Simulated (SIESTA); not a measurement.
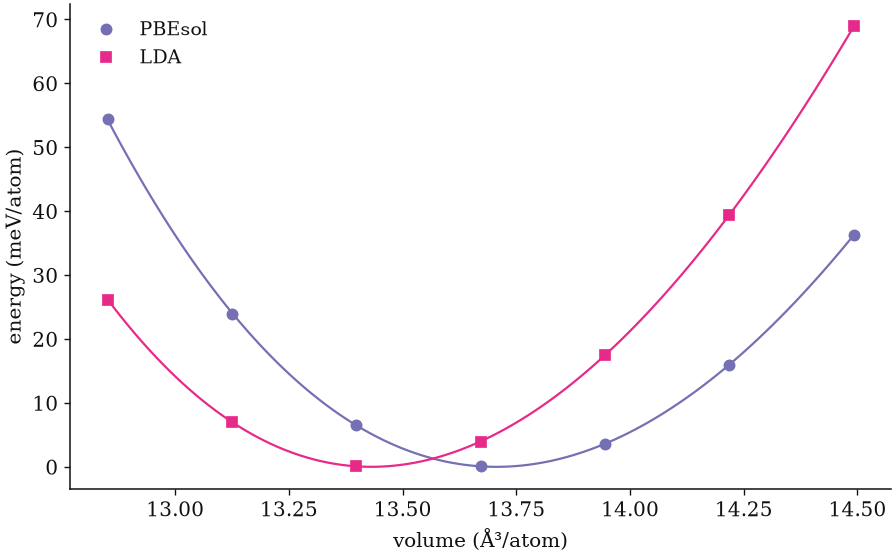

How it was computed, with SIESTA 5.4.2: DFT in numerical atomic orbitals with pseudopotentials, no spin polarisation; energies at scaled volumes of the given cell, shape and fractions fixed, counted from the fit's minimum, third-order Birch-Murnaghan fit. All runs: no spin polarisation.

| setting | value |
| --- | --- |
| k mesh | 12×12×12 |
| occupations | Fermi–Dirac |
| smearing width | 0.05 eV |
| potentials | PseudoDojo 0.4 standard, converted to PSML, two zetas on semicore shells |

Figure. Energy against volume, with one curve for each functional, for Rh (space group Fm-3m).

The fitted equilibrium volumes, smallest first, are LDA 13.431, PBEsol 13.706 Å³/atom. The fitted bulk moduli, smallest first, are PBEsol 287.8, LDA 307.0 GPa.

Limits of the calculation: mulliken charges mean little with such far-reaching orbitals.

Timing: 16 timed runs behind this took 26 s to 4.3 min of wall time each (median 34 s), on one thread of Arm Neoverse V1 or Arm Neoverse V2. The hosts were shared with other jobs, which can slow a run.
